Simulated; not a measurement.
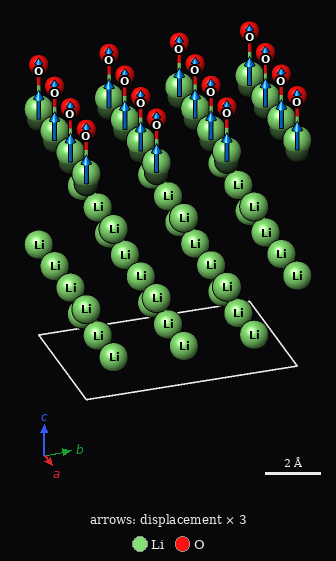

A constrained relaxation of a slab of composition Li4O (cut from the Im-3m phase). The starting structure is drawn faded, the final one solid; blue arrows show the displacements, 3 times their true length.

A ball-and-stick model of the 3 × 3 repeat of the cell, outlined in the plane, without the vacuum, seen slightly off an axis.

Case: O put at a top Li site. The slab is the (1 1 0) face of Li with O on it. 2 atoms are held fixed.

Level of theory: DFT r2SCAN, scalar-relativistic, plane waves, PAW. Set-up: plane-wave cutoff 500 eV; k-point mesh 10 × 10 × 1; occupations gaussian; smearing width 0.1 eV; no spin polarisation; dipole correction; atoms relaxed in a fixed cell; force threshold 0.03 eV/Å; at most 70 steps.

Which element moves most?

Answer. Lithium: up to 0.37 Å, against 0.14 Å for oxygen.

What did the optimiser do to the structure, and how much energy did it gain?

Answer. After 4 accepted moves (5 points after the start) the energy has fallen by 0.243 eV per cell of the calculation. Largest force component left free by the constraints: 1.6 eV/Å at the start, 0.0091 eV/Å at the end. 1 step only repeated the SCF at the same geometry. A Li atom moves most: 0.37 Å along the normal (+c). Largest moves by element: Li 0.37 Å, O 0.14 Å. The cell stays as it was. Near-neighbour distances that change, for instance: Li–O 1.940 → 1.702 Å. The run took 99 s on 1 thread of Intel(R) Xeon(R) Platinum 8488C (Sapphire Rapids) (shared host), peak memory 0.92 GiB.

Limits of the set-up: the periodic images lie only 3.0 Å apart, so the values are limited by the cell's size.
